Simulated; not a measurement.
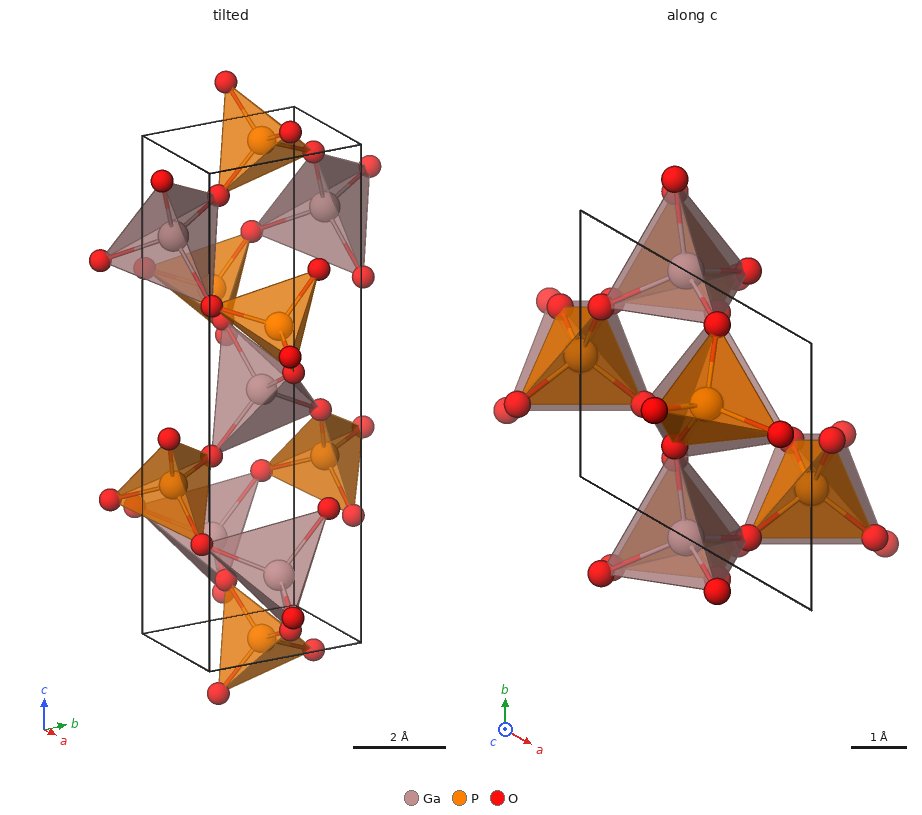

The crystal in a polyhedral representation, seen slightly off an axis and along the c axis. The box is the conventional unit cell; atoms on or close to its faces, edges and corners are drawn wherever they repeat. Some atoms of the next cells are drawn as well.

GaPO₄, space group P3_121 (No. 152), a = 4.904 Å, b = 4.904 Å, c = 11.082 Å, α = 90.00°, β = 90.00°, γ = 120.00°. It goes back to a structure listed in the Materials Project. Earlier steps of the study may have refined or changed the cell and positions. It was run through an electronic-structure code as a DFT input.

This one geometry was computed with an electronic-structure code (DFT, plane waves, PAW) at five levels of theory: PBE0, PBE, PBE with spin-orbit coupling, HSE06 and r2SCAN. It was relaxed beforehand with r2SCAN.

Question: Which level gives the highest pressure at this volume, and what does that say about its equilibrium volume?

Answer: Highest: PBE (6.2 GPa) and PBE with spin-orbit coupling (6.2 GPa), which points to the largest equilibrium volume. Lowest, with the smallest volume: PBE0 (0.1 GPa), HSE06 (0.2 GPa) and r2SCAN (0.0 GPa). Levels within 0.5 GPa of each other can't be told apart.

Question: How does the band gap change with the level of theory?

Answer: PBE with spin-orbit coupling: a gap of 4.76 eV, indirect; PBE: a gap of 4.76 eV, indirect; r2SCAN: a gap of 5.41 eV, indirect; HSE06: a gap of 6.68 eV, indirect; PBE0: a gap of 7.44 eV, indirect.

Question: Collect the results in a table.

Answer:
| level | cutoff (eV) | k-mesh of the run's cell | gap (eV) | pressure (GPa) |
| --- | --- | --- | --- | --- |
| PBE0 | 420 | 6×6×2 | 7.44 | 0.1 |
| PBE | 420 | 6×6×2 | 4.76 | 6.2 |
| PBE with spin-orbit coupling | 420 | 6×6×2 | 4.76 | 6.2 |
| HSE06 | 420 | 6×6×2 | 6.68 | 0.2 |
| r2SCAN | 500 | 6×6×2 | 5.41 | 0.0 |

Gaps are taken on the k-mesh or band path of each run.

Timing: 5 timed runs behind this (inputs of 18 atoms) needed 19 s to 3.7 min of wall time each (median 36 s), on one NVIDIA H100 GPU, with 2 threads of AMD EPYC 7R13 (Zen 3). For example: r2SCAN single point, 19 s; PBE band structure, 28 s; HSE06 single point, 3.6 min; PBE0 single point, 3.7 min. The times give a sense of scale, and aren't a controlled comparison. The hosts were shared with other jobs. The program was a development build.
